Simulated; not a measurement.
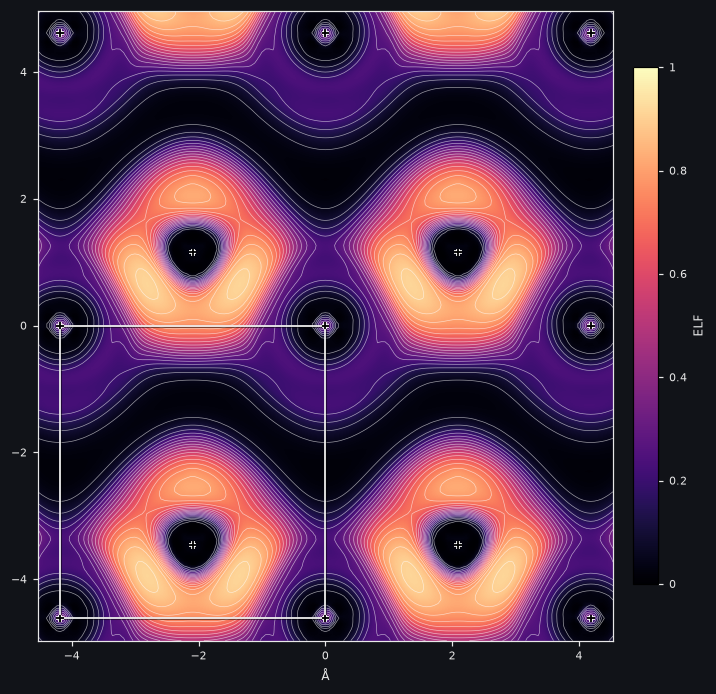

The electron localisation function on a plane through atoms (crosses mark nuclei in the plane).

Theory: DFT r2SCAN, scalar-relativistic, plane waves, PAW.

Candidates:
A. Al2Cu, a = 4.09 Å, b = 4.09 Å, c = 2.85 Å, α = 90.00°, β = 90.00°, γ = 90.00°. Space group P4/mmm; a cell that goes back to a database of computed crystals (as listed there, or changed since), not necessarily the ambient phase; computed without spin polarisation.
B. GaP, a = 4.19 Å, b = 4.19 Å, c = 4.62 Å, α = 90.00°, β = 90.00°, γ = 90.00°. Space group I-4m2.

> Which candidate gave the map?

Candidate B: GaP on the (010) plane of the conventional cell, which holds Ga and P. Ga–P (2.39 Å): the ELF peaks at about 0.90 in the valence shell of P, 0.9 Å from its nucleus, and is about 0.80 at the midpoint.

Timing: of two timed runs behind this (inputs of 2 to 3 atoms), the shorter took 31 s of wall time and the longer 79 s, on one thread of Arm Neoverse V2 or Intel Xeon at 2.5 GHz (Skylake/Cascade Lake). The hosts were shared, and the program was a development build.
